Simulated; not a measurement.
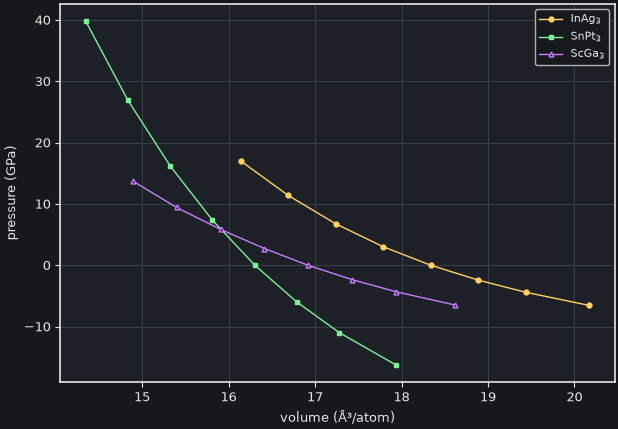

Plotted: pressure against volume, with one curve for each compound, for InAg₃, ScGa₃ and SnPt₃ (all in space group Pm-3m (No. 221)).

How it was computed, with an electronic-structure code: third-order Birch-Murnaghan fit to density functional energies at scaled volumes of the given relaxed cell, shape and atoms relaxed at each volume (as far as symmetry leaves them free); energies count from the fitted minimum; plane waves with PAW datasets, Γ-centred k mesh. Level: r2SCAN, no spin polarisation.

- wave cutoff: 500 eV
- k mesh: 10×10×10
- occupations: Gaussian
- smearing width: 0.1 eV

> Order the curves by fitted equilibrium volume, smallest first.

SnPt₃ 16.30, ScGa₃ 16.92, InAg₃ 18.33 Å³/atom.

> Order the curves by fitted bulk modulus, smallest first.

ScGa₃ 84, InAg₃ 91, SnPt₃ 221 GPa.

> For InAg₃: read off the course of the pressure.

It falls from 17.03 GPa at volume 16.138 Å³/atom to −6.56 GPa at 20.172 Å³/atom, and changes sign near 18.34 Å³/atom.

> For SnPt₃: how does the pressure vary with volume?

It falls from 39.81 GPa at volume 14.347 Å³/atom to −16.25 GPa at 17.934 Å³/atom, and changes sign near 16.30 Å³/atom.

> For ScGa₃: read off the course of the pressure.

It falls from 13.73 GPa at volume 14.892 Å³/atom to −6.48 GPa at 18.615 Å³/atom, and changes sign near 16.92 Å³/atom.

Wall-clock times with 4 atoms in the input, where recorded: r2SCAN single point (21 runs), 8.2 to 48 s each; r2SCAN cell relaxation (3 runs), 43 s to 2.5 min each. They ran on one thread of various Arm Neoverse and Intel Xeon processors. This isn't a like-for-like benchmark. The hosts were shared with other jobs. The program was a development build.
